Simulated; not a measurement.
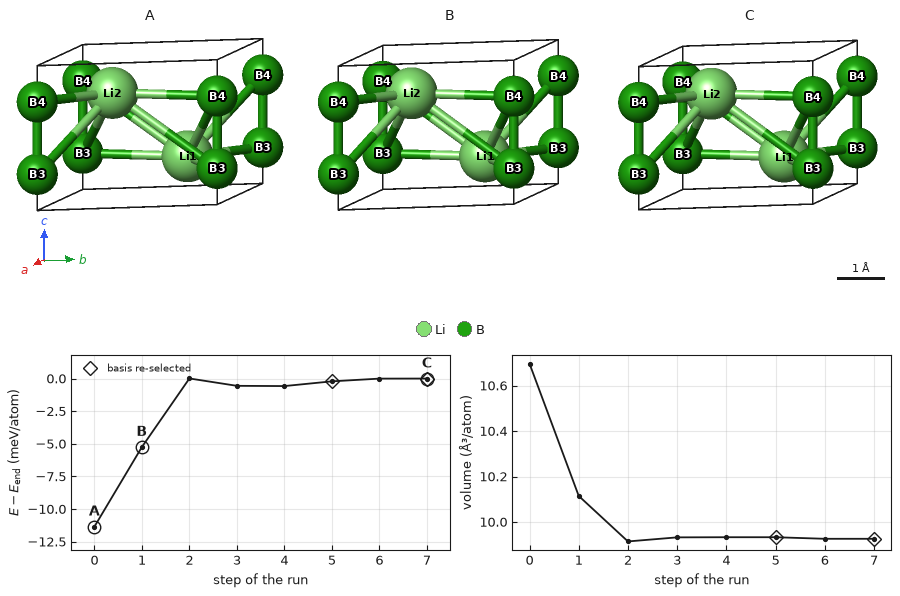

Frames of a relaxation of crystalline LiB (set up in P6_3/mmc), marked on the history of the run. A ball-and-stick model of the cell of the calculation, seen slightly off an axis.

Case: relaxed at 5 GPa.

The calculation used an electronic-structure code, DFT PBEsol, scalar-relativistic, plane waves, PAW. (plane-wave cutoff 420 eV; k-point mesh 12 × 12 × 14; occupations fermi dirac; smearing width 0.15 eV; target pressure 5 GPa; no spin polarisation; cell and atoms relaxed; force threshold 0.001 eV/Å; at most 60 steps)

Q: What happens along the run?

A: No atom moves by more than 0.005 Å relative to the cell. Cell: a = b 3.987 → 3.862 Å (−3.1 %), c 3.108 → 3.074 Å (−1.1 %). Volume −7.2 %. Some distances before and after: Li1–B3 2.302 → 2.229 Å, Li1–B4 2.777 → 2.708 Å, B3–B4 1.554 → 1.537 Å. The space group stays P6_3/mmc (No. 194). Over 5 accepted moves (7 points after the start) the energy rises by 11.3 meV per atom. With the target pressure of 5 GPa, the enthalpy E + pV changes by −12.7 meV per atom. All forces vanish by symmetry, so only the cell relaxes. The pressure goes from 0.00 to 5.00 GPa. The SCF was repeated twice at an unchanged geometry on a basis and grid sized afresh for the cell, which shifted the energy by 0.4 meV per atom at most. From step 0 to 1: volume −5.4 %, energy +6.1 meV per atom. From step 1 to 7: volume −1.9 %, energy +5.2 meV per atom.

Timing: the PBEsol cell relaxation behind this (4 atoms in its input) took 21 s of wall time on one thread of Intel Xeon Platinum 8488C (Sapphire Rapids), with a peak memory of 0.43 GiB. Command: `dft run input.yaml --threads 1 --pin off --max-ram 3072MiB --backend cpu --events-out ev --progress --plain --runs-dir out`. The host was shared with other jobs. The program was a development build.
